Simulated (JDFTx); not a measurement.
# A series of single points on Nb

System: Nb (1 atom in the cell).
Method: Kohn-Sham DFT of a periodic cell, PBEsol, PseudoDojo-SR-PBEsol-0.4.1-standard, no spin polarisation (JDFTx 1.7.0 (patched build)).

The 7 runs differ only in the geometry, by an even scaling of the cell at fixed fractional positions. The structure derives from an entry of the Crystallography Open Database.

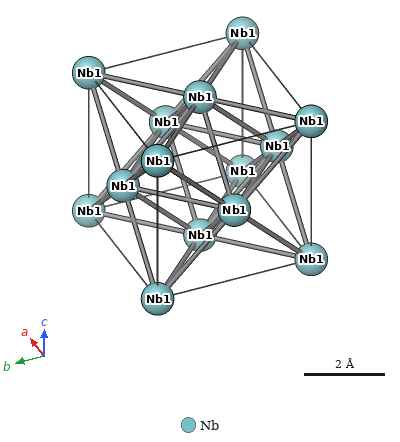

Figure 1. The structure of run 4 (ball-and-stick view of the cell 4 times as large as that of the calculation, set on its symmetry axes, seen at an oblique angle; atoms are numbered from 1 in the order of the input). An atom can appear more than once, as a periodic image.

**Input of run 4**
```
lattice \
    0.0000000000     3.9967707536     3.9967707536 \
    3.9967707536     0.0000000000     3.9967707536 \
    3.9967707536     3.9967707536     0.0000000000
coords-type Lattice
ion Nb     0.0000000000     0.0000000000     0.0000000000 1

ion-species pseudo/Nb.upf
elec-cutoff 41
elec-ex-corr gga-PBEsol
kpoint-folding 11 11 11
elec-smearing Fermi 0.0018374661
elec-n-bands 12
electronic-SCF nIterations 100 energyDiffThreshold 1e-09
electronic-minimize nIterations 30 energyDiffThreshold 1e-7
forces-output-coords Cartesian

dump-name run.$VAR
dump End Ecomponents EigStats BandEigs Kpoints Forces Stress ElecDensity Dtot KEdensity
```

Command:
```bash
jdftx -c 1 -i Nb.in -o Nb.out
```

Lattice vectors (Å) and fractional positions of run 4:
```
   0.000000    2.115000    2.115000
   2.115000    0.000000    2.115000
   2.115000    2.115000    0.000000
Nb  0.000000  0.000000  0.000000
```

Run 5 differs from it as follows:
```diff
-    0.0000000000     3.9967707536     3.9967707536 \
-    3.9967707536     0.0000000000     3.9967707536 \
-    3.9967707536     3.9967707536     0.0000000000
+    0.0000000000     4.0232402054     4.0232402054 \
+    4.0232402054     0.0000000000     4.0232402054 \
+    4.0232402054     4.0232402054     0.0000000000
```

**Results, with one run withheld**

| run | volume per atom (Å³) | free energy per atom, from the lowest run given (meV) | pressure (GPa) |
| --- | --- | --- | --- |
| 1 | 17.786 | 2.90 | 3.11 |
| 2 | 18.165 | 0.00 | −0.70 |
| 3 | 18.543 | 5.70 | −4.16 |
| 4 | 18.922 | 19.16 | −7.27 |
| 5 | 19.300 | ? | ? |
| 6 | 19.679 | 66.37 | −12.61 |
| 7 | 20.057 | 98.78 | −14.88 |

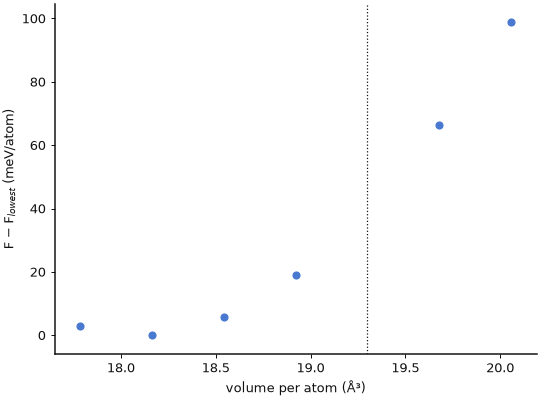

Figure 2. Free energy per atom of the runs given; the dotted line marks run 5.

What should run 5 give?

A cubic polynomial in V^(−2/3) (the Birch–Murnaghan form), fitted to the 6 runs given, misses them by under 0.01 meV per atom. With x = V^(−2/3) − 0.14128 Å⁻², it reads F = 15.272 − 8121.3 x + 1.0709e+06 x² − 2.1891e+05 x³ (meV per atom). At run 5 it gives 39.58 meV per atom, and the run itself gives 39.62. The slope of the fit gives a pressure −dF/dV of −10.03 GPa there, and the run prints −10.08 GPa. The fit has its minimum at 18.097 Å³ per atom, where V d²F/dV² gives 177 GPa: the bulk modulus at this level, since symmetry fixes the shape and the positions.

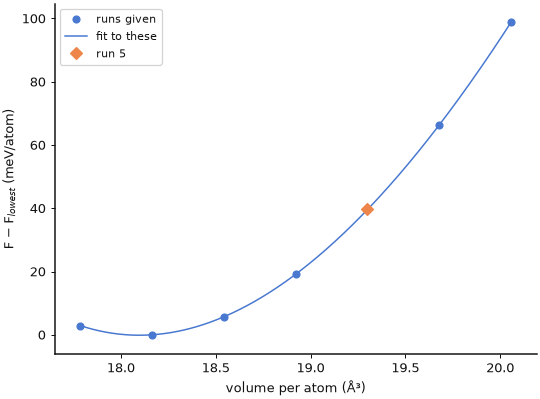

Figure 3. The fit and the withheld run.

**Some lines of the output (run 5)**
```
[...]
unit cell volume = 130.244
     Etot =      -57.4591832938261291
        F =      -57.4596372927083792
	HOMO-LUMO gap: +0.001706
	Optical gap  : +0.012921 at state 1 ( [ +0.000000 +0.000000 +0.090909 ] spin 0 )
```

Timing: 7 timed runs behind this (PBEsol equation of state) took 21 to 44 s of wall time each (median 40 s), on one thread of Arm Neoverse V1. The hosts were shared with other jobs.
